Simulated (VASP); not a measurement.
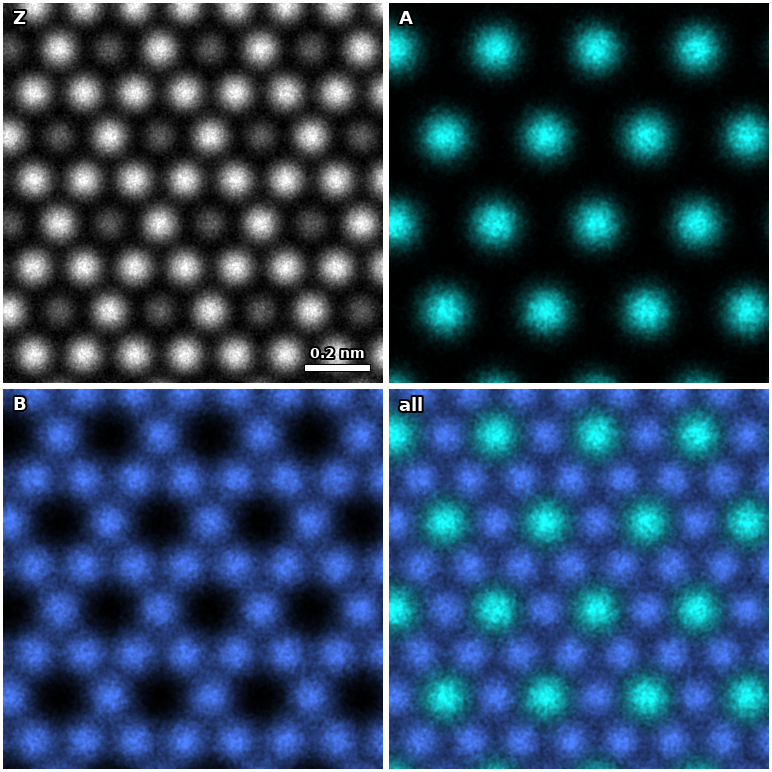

AgPt₃ (Pm-3m, No. 221) along [111]. Panel Z: The image is simulated as a sum over atoms of Z^1.7, blurred by a 0.87 Å probe (no channelling). Shot noise was added. The other panels are simulated element maps (the number of atoms of one element along the beam, blurred by 1.1 Å, with counting noise; each on its own scale, no channelling); the last overlays them. Model: an entry of the Crystallography Open Database, as set up for an electronic-structure calculation.

```
Pt Ag
1.0
     3.90000    0.00000    0.00000
     0.00000    3.90000    0.00000
     0.00000    0.00000    3.90000
Pt Ag
3 1
Direct
  0.50000 0.50000 0.00000
  0.50000 0.00000 0.50000
  0.00000 0.50000 0.50000
  0.00000 0.00000 0.00000
```

Which element does each lettered map show?

A: Ag, B: Pt. The projected cell (3.18 × 3.18 Å, 120°) holds 4 columns: 3 of Pt and 1 of Ag. No column is shared by two of the mapped elements.

Timing: the PBEsol single point behind this (4 atoms in its input) took 46 s of wall time on one MPI rank of Intel Xeon Platinum 8175M (Skylake/Cascade Lake). The command was `mpirun -np 1 vasp_std > vasp.out`. The host was shared with other jobs.
